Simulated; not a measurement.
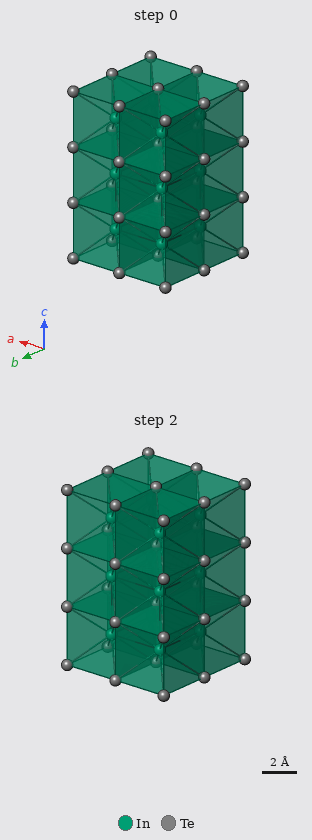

The structure of solid InTe (set up in Pm-3m) (coarse preliminary run) before (top) and after (bottom) a relaxation, at one scale.

Style: polyhedral. Shown: the cell of the calculation, repeated 1 × 1 × 2 with one cell outlined, from a free direction.

Computed with DFT PBEsol, scalar-relativistic, plane waves, PAW.

Input
```yaml
crystal:
  lattice:
    - [3.61, 0.0, 0.0]
    - [0.0, 3.61, 0.0]
    - [0.0, 0.0, 3.61]
  atoms:
    - { symbol: In, position: [0.0, 0.0, 0.0] }
    - { symbol: Te, position: [0.5, 0.5, 0.5] }
basis:
  ecutwfc: 420
kpoints:
  mp_grid: { grid: [6, 6, 6] }
hamiltonian:
  xc: pbesol
scf:
  occupations: { method: gaussian, width: 0.1 }
output:
  forces: true
  stress: true
  eigenvalues: true
relax:
  adjacent_minimum: "off"
  f_tol: 0.05
  max_steps: 80
  cell: { stress_tol: 0.5 }
```

Launched with:
```bash
dft run input.yaml --threads 4 --pin off --max-ram 11264MiB --backend cpu --events-out ev --progress --plain --runs-dir out
```

Q: What changed between the two?

A: Over 1 accepted move (2 points after the start) the energy falls by 0.183 eV per cell of the calculation. All forces vanish by symmetry, so only the cell relaxes. The pressure goes from 9.11 to 0.23 GPa. The SCF was repeated once at an unchanged geometry on a basis and grid sized afresh for the cell, which shifted the energy by 1.4 meV per cell of the calculation at most. No atom moves by more than 0.005 Å relative to the cell. The volume changes by +15.3 %, with a = b = c 3.610 → 3.786 Å (+4.9 %). Some distances before and after: In1–Te2 3.126 → 3.279 Å. The space group stays Pm-3m (No. 221). Cost: 1.7 s on 4 threads of Arm Neoverse V1, on a shared host, peak memory 0.35 GiB.
